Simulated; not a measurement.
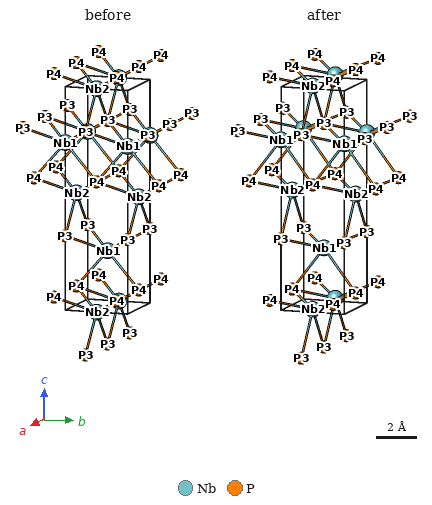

Left: a symmetric starting cell of NbP. Right: the same structure after one change, at the same scale. The picture is a ball-and-stick view of the conventional cell (2 times the calculation's cell), seen slightly off an axis. Lengths and directions refer to the drawn axes.

Method: DFT PBEsol, scalar-relativistic, plane waves, PAW. (plane-wave cutoff 420 eV; k-point mesh 14 × 14 × 14; occupations gaussian; smearing width 0.05 eV; no spin polarisation)

Q: Which change leads from the left to the right?

A: The cell is strained by 0.0 % along c and +1.5 % across it (volume +3.0 %) and atoms are displaced by 0.15 Å relative to the cell: Nb1 0.15 Å along +c, P3 0.15 Å along −c. No relaxation follows. The starting cell wasn't computed here and needn't be at equilibrium, so the pressure needn't be due to the change alone.

Q: What does the change do?

A: The pressure is −8.9 GPa (not all of it need come from the change, since the unchanged cell can be under pressure at this level too). The principal stresses (compression positive) are −15.3 GPa along c and −5.7 GPa across it. The largest forces, 2 eV/Å, act on Nb1, Nb2, P3 and P4; on Nb2 it points along −c. The forces point straight back along the displacements (cosine −1.00). Near-neighbour distances before and after: Nb–P 2.551 → 2.491 to 2.795 Å. The space group stays I4_1md (No. 109).

The PBEsol single point behind this (4 atoms in its input) took 57 s of wall time on one thread (processor not recorded). The command was `dft run input.yaml --threads 1 --pin off --max-ram 1331MiB --backend cpu --events-out ev --progress --plain --runs-dir out`. The program was a development build.
